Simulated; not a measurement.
System: HfSn2.

The calculation's input:

```
crystal:
  lattice:
    - [0.0, 4.1763907208, 4.1763907208]
    - [4.1763907208, 0.0, 4.1763907208]
    - [4.1763907208, 4.1763907208, 0.0]
  atoms:
    - { symbol: Hf, position: [0.5, 0.5, 0.5] }
    - { symbol: Hf, position: [0.75, 0.75, 0.75] }
    - { symbol: Sn, position: [0.125, 0.125, 0.125] }
    - { symbol: Sn, position: [0.625, 0.125, 0.125] }
    - { symbol: Sn, position: [0.125, 0.125, 0.625] }
    - { symbol: Sn, position: [0.125, 0.625, 0.125] }
basis:
  ecutwfc: 500
kpoints:
  mp_grid: { grid: [8, 8, 8] }
hamiltonian:
  xc: r2scan
scf:
  occupations: { method: gaussian, width: 0.1 }
output:
  forces: true
  stress: true
  eigenvalues: true
  write_density: true
  write_potential: true
  elf: true
  volumetric_format: npy
relax:
  adjacent_minimum: "off"
  f_tol: 0.01
  max_steps: 60
  cell: { stress_tol: 0.1 }
```

Command:

```sh
dft run input.yaml --threads 1 --pin off --max-ram 2560MiB --backend cpu --events-out ev --progress --plain --runs-dir out
```

Below, planes, directions and counts refer to the conventional cell (a = 8.34 Å, b = 8.34 Å, c = 8.34 Å, α = 90.00°, β = 90.00°, γ = 90.00°).

The fields are those of the run's last geometry, not of the input's.

Space group Fd-3m.

The calculation used DFT r2SCAN, scalar-relativistic, plane waves, PAW.

**What can the converged valence pseudo-density and electron localisation function tell about the bonding?**

Sn–Sn (2.95 Å): ρ is about 0.26 e/Å³ halfway; the ELF is about 0.40 at the midpoint.
Hf–Sn (3.46 Å): the density is about 0.13 e/Å³ at the midpoint; the ELF is about 0.30 at the midpoint and 0.10 at its lowest between the atoms (no shared electron pair shows on this line).
Hf–Hf (3.61 Å): the density is about 0.15 e/Å³ at the midpoint; the ELF peaks at about 0.65 between the atoms.

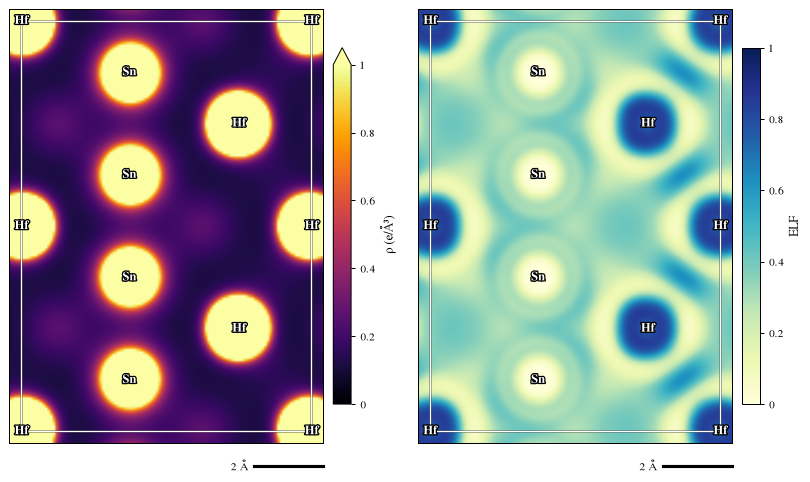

Computed valence pseudo-density and electron localisation function on the (110) plane of the conventional cell, in this order. 

In a PAW calculation such maps are meaningful between the atoms, not at the nuclei.

Timing: a run of the r2SCAN cell relaxation behind this (6 atoms in its input) took 2.7 min of wall time on one thread of Arm Neoverse V1, with a peak memory of 0.95 GiB. The host was shared with other jobs. The program was a development build.
